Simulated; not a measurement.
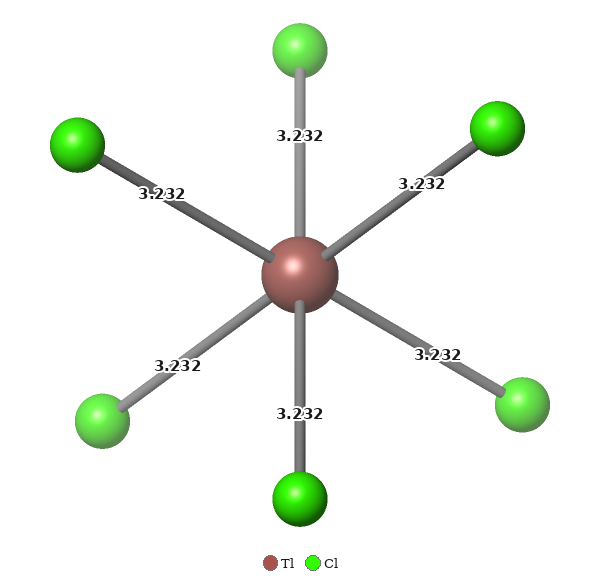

The surroundings of site Tl1 (at 0.000, 0.000, 0.000) in TlCl (Fm-3m, No. 225), with bond lengths in Å.

Source of the atomic positions: the end point of a relaxation with DFT PBE+D3(BJ), scalar-relativistic, plane waves, PAW.

```
CELL_PARAMETERS angstrom
6.46412 0.00000 0.00000
0.00000 6.46412 0.00000
0.00000 0.00000 6.46412
ATOMIC_POSITIONS crystal
Tl 0.00000 0.00000 0.00000
Cl 0.50000 0.00000 0.00000
Tl 0.00000 0.50000 0.50000
Cl 0.50000 0.50000 0.50000
Tl 0.50000 0.00000 0.50000
Cl 0.00000 0.00000 0.50000
Tl 0.50000 0.50000 0.00000
Cl 0.00000 0.50000 0.00000
```

Bond valence s = exp((R0 − d)/b), R0 fitted to published crystal structures with b = 0.37 Å; R0 in Å: Tl+–Cl 2.539.

Q: Calculate the bond-valence sum of Tl1 from the bonds drawn.

A: 6 × 0.154 = 0.92 v.u., against a formal valence of 1: a close match.

Q: And over the whole structure?

A:
```tsv
site	x, y, z	formal valence	bond-valence sum	difference
Tl1	0.000, 0.000, 0.000	+1	0.92	-0.08
Cl1	0.500, 0.000, 0.000	−1	0.92	-0.08
```

These sums include all anions within 5 Å. The global instability index (root mean square of the differences over all atoms) is 0.08 v.u.: little strain. Cells relaxed with PBE tend to have slightly long bonds, which lowers the sums.

A run of the PBE+D3(BJ) cell relaxation behind this (2 atoms in its input) took 5.5 s of wall time on one thread of Arm Neoverse V1, with a peak memory of 0.33 GiB. Launch command: `dft run input.yaml --threads 1 --pin off --max-ram 2560MiB --backend cpu --events-out ev --progress --plain --runs-dir out`. The host was shared, so the time is rough. The program was a development build.
